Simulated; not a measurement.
**C: single-point calculation**

The run: single-point calculation of C (10 atoms in the cell). Method and program: DFT LDA, scalar-relativistic, plane waves, PAW, no spin polarisation.

The structure derives from an entry of the Crystallography Open Database. It belongs to a series of runs on one base structure; here: mode 8 (651.8 1/cm) frozen in, largest displacement -0.060 A. Figures and captions count atoms from 1; the log counts them from 0 in places.

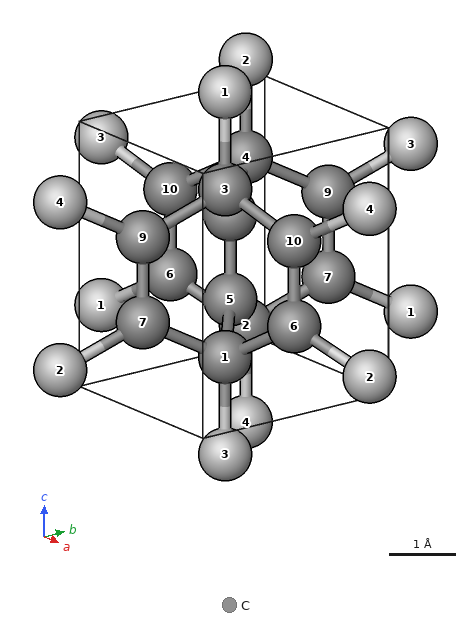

**Figure 1.** The structure (ball-and-stick view of the cell of the calculation, seen slightly off an axis; neighbours outside the cell are drawn fainter; atoms are numbered from 1 in the order of the input). An atom can appear more than once, as a periodic image. Near neighbours in the periodic cell (some may lie outside the picture): C has 4 C at 1.52 Å; C has 3 C at 1.33 to 1.52 Å.

**The input**
```yaml
crystal:
  lattice:
    - [4.7749561441, 0.0, 0.0]
    - [-2.3874780721, 4.1352333227, 0.0]
    - [0.0, 0.0, 4.1319840994]
  atoms:
    - { symbol: C, position: [0.6699045651, 0.3400883619, 0.1834601066] }
    - { symbol: C, position: [0.3365712317, 0.6734216952, 0.1834601066] }
    - { symbol: C, position: [0.6699045651, 0.3400883619, 0.8165398934] }
    - { symbol: C, position: [0.3365712317, 0.6734216952, 0.8165398934] }
    - { symbol: C, position: [0.4862746196, 0.4899523242, 0.3395339646] }
    - { symbol: C, position: [0.0033857245, 0.4894741896, 0.3395339646] }
    - { symbol: C, position: [0.5038638591, 0.0070634291, 0.3395339646] }
    - { symbol: C, position: [0.4862746196, 0.4899523242, 0.6604660354] }
    - { symbol: C, position: [0.5038638591, 0.0070634291, 0.6604660354] }
    - { symbol: C, position: [0.0033857245, 0.4894741896, 0.6604660354] }
basis:
  ecutwfc: 420
kpoints:
  mp_grid: { grid: [12, 12, 10] }
hamiltonian:
  xc: lda
scf:
  occupations: { method: gaussian, width: 0.15 }
output:
  forces: true
  stress: true
  eigenvalues: true
  write_density: true
  write_potential: true
  elf: true
  volumetric_format: npy
```

Run on 2 threads of Oxide Virtual Turin-like (Zen 5), 32 GiB of memory available, shared host.

Launched with:
```bash
dft run input.yaml --threads 2 --pin off --max-ram 5120MiB --backend cpu --events-out ev --progress --plain --runs-dir out
```

**Output**
```
Engine: dft, x86_64-unknown-linux-gnu
Pseudopotentials: kind: paw
Pseudopotential: C, paw, valence charge 4, recommended cutoff 420 eV (normal), C.paw
Functional definition: SPW92
  exchange = slater_x
  correlation = pw_c
Crystal: 10 atoms, lattice volume = 81.588 Å³
Basis set: ecut = 420 eV, 1579 PW (Γ)
Bands: 30, of which v1, the nominal top of the filled ones, is band 20 counted from 1 (19 counted from 0)
Symmetry: 2 space group operations
Space group: Pm (ITA 6), of the structure as read, at distance tolerance 4.3e-5 Å
k-points: 444 of 1440 (time reversal used)
Non-local potential: C, projectors of the file, l = 0: 2, l = 1: 2, l = 2: 1
PAW form: soft (Blöchl's): semilocal exchange-correlation on the pseudo side does not see the compensation charge
PAW frozen core: C, regenerated for the run's functional, and the local potential with it (the file was generated under x = pbe(κ = 0.804, μ = 0.2195149727645171), c = pbe(β = 0.06672455060314922))
PAW one-centre angular grid: C, 110 points (default); XC on 64 Gauss nodes
Initial density: superposition of atomic densities (neutral atoms: chi_scale 0, normalization atom), corrected by the library's trained network
Initial wavefunctions: pseudopotential atomic-orbital guess
Functional: x = slater, c = lda
SCF iter   1: F=—  HF=-2424.541919 eV  |F-HF|=—  |Δ(HF+E_count)|=         —  Δρ=1.91e-2  dr2=3.40e-1  ethr=1.77e-3  ⟨swp⟩=6.0  Hψ=63586  notcnv=0  defer=186
preconditioner: auto → Kerker (q_TF=auto, 2.423 Å⁻¹)  [metal: Δε(μ)=0.003 eV  Ē_g=15.025 eV  σ=0.150 eV  W_gap=0.01  n_scr=20 (ndim 8)  ℏωp=26.0 eV  f_vac=0.104  D(μ)=0.71/eV (n_scr^D=0)]
SCF iter   2: F=—  HF=-2424.464257 eV  |F-HF|=—  |Δ(HF+E_count)|=   7.77e-2  Δρ=1.02e-2  dr2=9.53e-2  ethr=8.49e-4  ⟨swp⟩=1.0  Hψ=16896  notcnv=0  defer=281
SCF iter   3: F=—  HF=-2424.435550 eV  |F-HF|=—  |Δ(HF+E_count)|=   2.87e-2  Δρ=1.82e-3  dr2=6.29e-3  ethr=2.38e-4  ⟨swp⟩=2.3  Hψ=17342  notcnv=0  defer=281
SCF iter   4: F=—  HF=-2424.435057 eV  |F-HF|=—  |Δ(HF+E_count)|=   4.93e-4  Δρ=8.78e-4  dr2=1.46e-3  ethr=1.57e-5  ⟨swp⟩=2.6  Hψ=18763  notcnv=0  defer=281
SCF iter   5: F=—  HF=-2424.435483 eV  |F-HF|=—  |Δ(HF+E_count)|=   4.26e-4  Δρ=2.81e-4  dr2=1.32e-4  ethr=3.66e-6  ⟨swp⟩=2.3  Hψ=20190  notcnv=0  defer=281
SCF iter   6: F=—  HF=-2424.435588 eV  |F-HF|=—  |Δ(HF+E_count)|=   1.05e-4  Δρ=6.74e-5  dr2=5.44e-6  ethr=3.30e-7  ⟨swp⟩=2.3  Hψ=19184  notcnv=0  defer=281
SCF iter   7: F=—  HF=-2424.435592 eV  |F-HF|=—  |Δ(HF+E_count)|=   4.31e-6  Δρ=1.76e-5  dr2=6.95e-7  ethr=1.36e-8  ⟨swp⟩=2.3  Hψ=19689  notcnv=0  defer=773
SCF iter   8: F=-2424.435592 eV  HF=-2424.435592 eV  |F-HF|=6.08e-8  |Δ(HF+E_count)|=   5.82e-8  Δρ=7.25e-6  dr2=9.75e-8  ethr=2.50e-10  ⟨swp⟩=15.5  Hψ=103347  notcnv=0
SCF 1 converged in 8 iterations: F = -2424.435592 eV  dr2 = 9.75e-8
  greatest PAW one-centre occupation: 0.667 electrons in one spin orbital (limit 2), on the C atom at site 8 (counted from 0), in its partial waves of l = 0
```

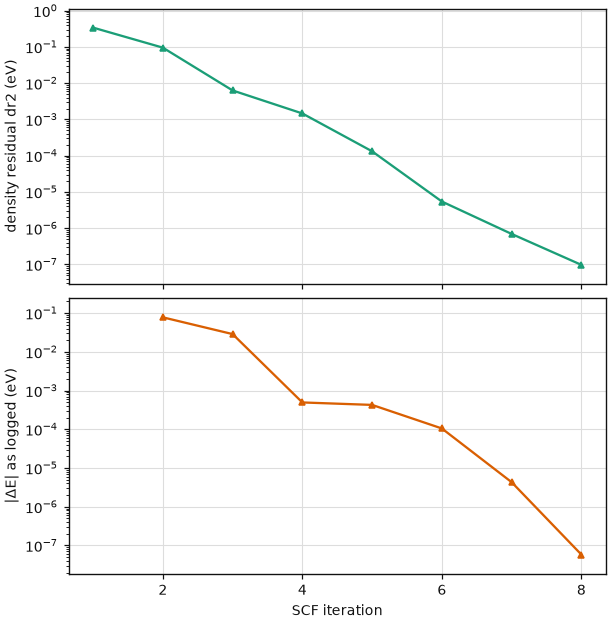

**Figure 2.** Convergence of the self-consistent field: density residual dr2 and size of the energy change against the SCF iteration. The residual falls at every step.

```
SCF converged after 8 iterations
Free energy (F): -2424.435592 eV
Harris-Foulkes:  -2424.435592 eV  (|F-HF|=6.08e-8)
Internal energy: -2424.424933 eV  (E = F + TS)
E sigma→0 (E₀):  -2424.430263 eV
Entropy (-TS):   -0.010659 eV (-1.066 meV/atom)
Fermi energy:    8.213210 eV
--- Per-component energies (eV) ---
  E_band       = -44.811706
  E_kinetic    = 917.202743
  E_local      = -1636.180195  (includes V_loc(G=0)·N_el)
  E_nonlocal   = 282.291936
  E_hartree    = 531.239303
  E_xc         = -478.020350
  E_vxc        = -594.543500  (∫ρ·V_xc dr)
  E_paw        = -918.333582  (= ΣΔE_a)
  E_vpaw       = -76.054665  (= ΣTr[D̂ρ^β])
  E_aug_tail   = 0.000111  (compensation charges beyond the density's cutoff)
  E_ewald      = -1123.253224
  E_core_change = 0.628325  (= ΣΔE_core)
  E_smearing   = -0.010659  (= −TS)
  E_closure    = 0.000000  (closes the sum)
  Σ components = -2424.435592   (vs F -2424.435592, Δ=0.00e0)
--- Forces (eV/Å), atoms counted from 1 ---
  atom   1  C      0.01306071    -0.51116521     0.02774585
  atom   2  C      0.01192505    -0.53580167     0.02564793
  atom   3  C      0.01306071    -0.51116521    -0.02774585
  atom   4  C      0.01192505    -0.53580167    -0.02564793
  atom   5  C      0.78592176     0.77964763    -0.12197081
  atom   6  C     -0.78103016     0.81686127    -0.12590320
  atom   7  C     -0.02987831    -0.54951269    -0.05123905
  atom   8  C      0.78592176     0.77964763     0.12197081
  atom   9  C     -0.02987831    -0.54951269     0.05123905
  atom  10  C     -0.78103016     0.81686127     0.12590320
  max |Σ_I F_I| component: 5.87e-5 eV/Å
--- Stress (GPa, compression-positive) ---
        0.162247       0.024622       0.000000
        0.024622      -0.859864       0.000000
        0.000000       0.000000       0.144596
  P = ⅓ Tr σ = -0.1843 GPa (-1.843 kbar)
--- Band table (eV; the first three rows and the last of 444) ---
  k-point 0: bands = ["-12.5448", "-8.4857", "-6.6724", "-6.6682", "-6.4145", "-5.5693", "-3.2020", "-1.3295", "-1.0843", "-1.0728", "-0.6391", "-0.6280", "0.0660", "0.0794", "3.7821", "3.8036", "5.1907", "5.7780", "5.8165", "8.3126", "9.6868", "11.6939", "11.8395", "12.5566", "12.5602", "14.5972", "14.9546", "16.4391", "16.5761", "16.5905"]
  k-point 1: bands = ["-12.4852", "-8.4215", "-7.2118", "-6.6309", "-6.6268", "-4.6741", "-3.6869", "-1.2441", "-1.2178", "-1.0187", "-1.0075", "-0.7929", "0.6773", "0.6910", "3.5517", "3.5784", "5.0330", "5.8209", "5.8469", "8.3279", "9.7534", "11.5637", "11.7064", "12.8912", "12.9031", "14.5497", "14.6842", "16.4459", "16.5713", "16.5841"]
  k-point 2: bands = ["-12.3093", "-8.2293", "-8.2094", "-6.5144", "-6.5100", "-4.5406", "-3.3840", "-2.0069", "-1.9870", "-0.8243", "-0.8150", "0.1390", "1.5000", "1.5131", "2.9937", "3.0277", "4.4501", "5.9146", "5.9981", "8.3683", "9.9505", "11.2598", "11.4015", "13.7605", "13.8079", "14.0517", "14.4242", "16.4190", "16.5162", "16.5373"]
  k-point 443: bands = ["-10.6770", "-9.6247", "-9.3369", "-8.3707", "-6.2935", "-3.5658", "-3.2808", "-1.5801", "-0.8537", "0.6387", "1.4021", "1.5580", "1.6831", "1.8246", "2.0001", "2.4464", "2.4528", "4.4594", "5.5712", "7.4688", "8.3578", "9.6349", "12.6492", "14.2508", "14.5861", "15.2356", "15.4782", "16.0011", "16.4695", "16.7891"]
```

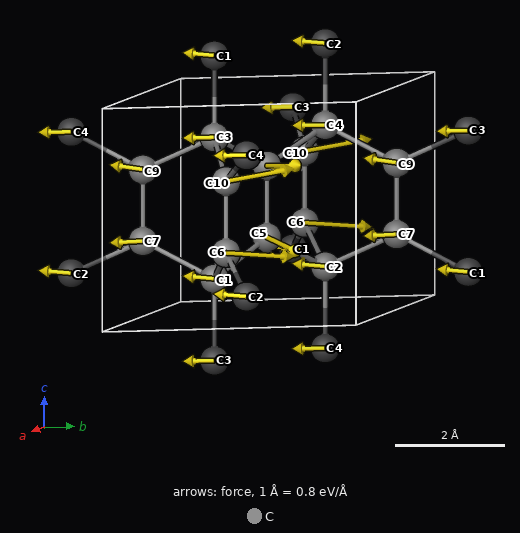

**Figure 3.** Forces on the atoms as yellow arrows (ball-and-stick view of the cell of the calculation, seen slightly off an axis; neighbours outside the cell are drawn fainter; atoms are numbered from 1 in the order of the input). The largest act on C6, C10 (1.14 eV/Å); C5, C8 (1.11 eV/Å); C7, C9 (0.55 eV/Å); C2, C4 (0.54 eV/Å), among others. The geometry is not a stationary point of this energy.

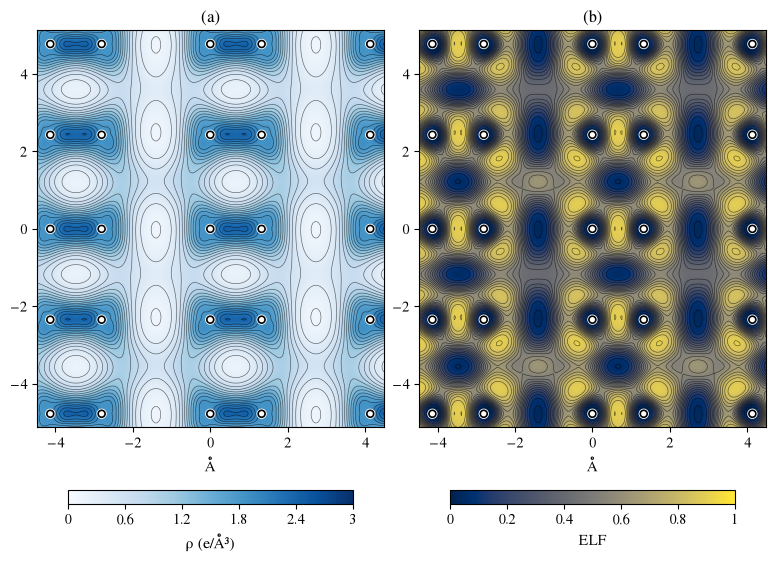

**Figure 4.** (a) valence pseudo-density; (b) electron localisation function on the (011̄) plane of the conventional cell. Circles mark the nuclei in the plane (C). C–C (1.33 Å): the density is about 2.4 e/Å³ at the midpoint, a local maximum along the line; the ELF peaks at about 0.90 between the atoms (inside overlapping PAW spheres, so only a guide) (a double or triple bond). Away from the nuclei the density in this plane falls to 0.13 e/Å³ at its lowest. The fields are those of the smooth PAW valence density.

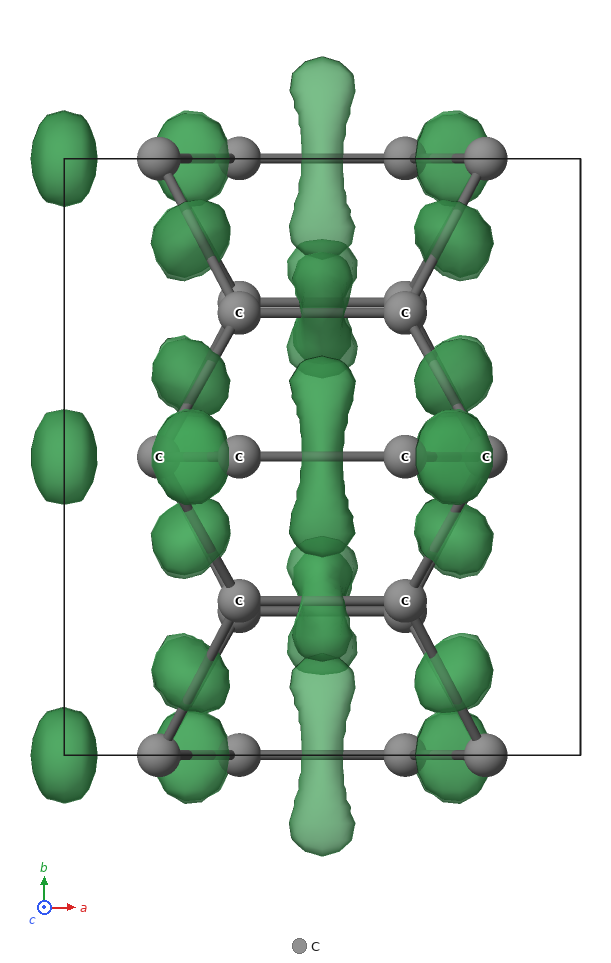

**Figure 5.** Isosurface of the ELF at 0.85 (green), seen along the c axis. Only the valence region is drawn (cores and ρ < 0.01 e/Å³ removed). Sticks mark near contacts. The outline is the cell set on symmetry axes. Values along some short contacts: C–C (1.33 Å): the ELF peaks at about 0.90 between the atoms (inside overlapping PAW spheres, so only a guide) (a double or triple bond). C–C (1.52 Å): the ELF peaks at about 0.95 between the atoms, as expected for localised, shared-pair bonding.

**Summary**

```csv
quantity,value
outcome,converged
space group (tolerance 0.01 Å),Amm2 (38)
electrons treated,40
free energy,−2424.4356 eV
Fermi energy,8.213 eV
gap on the k-point mesh,none (metallic)
pressure,−0.18 GPa
largest force (length of the vector),1.137 eV/Å
wall time,56 s (CPU time 1.8 min)
peak memory,1 GiB
```
